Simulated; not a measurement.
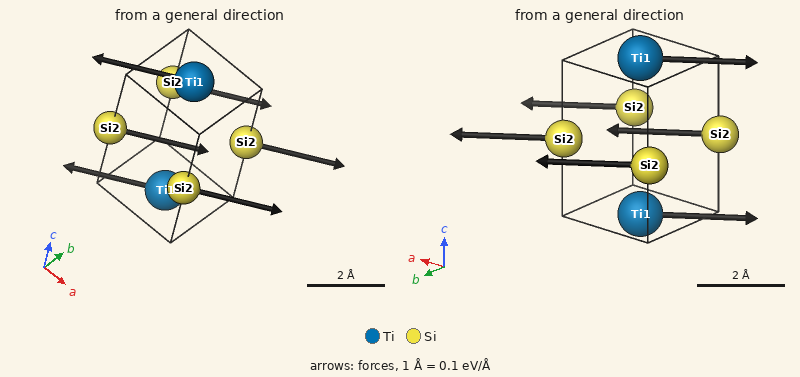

The crystal in a spheres-only representation, seen from two general directions. The edges of the simulation cell are marked. The arrows are the computed forces on the atoms.

System: TiSi. Level of theory: DFT r2SCAN, scalar-relativistic, plane waves, PAW. Settings were wavefunction cutoff 500 eV, a 22×22×16 sampling of the Brillouin zone, Gaussian smearing of 0.15 eV, no spin polarisation.

> Is this an equilibrium geometry?

No. The atoms still feel forces of up to about 0.23 eV/Å, far above a usual threshold of 0.01 to 0.03 eV/Å.

> On which atom is the force largest?

Ti1 and Si2, about 0.23 eV/Å.

It derives from a structure listed in the Materials Project. The cell was then strained or its atoms displaced on purpose. A calculation with the program used it as input.

The r2SCAN single point behind this (2 atoms in its input) took 2.2 min on one thread of Arm Neoverse V2, with a peak memory of 1.5 GiB. The host was shared with other jobs. The program was a development build.
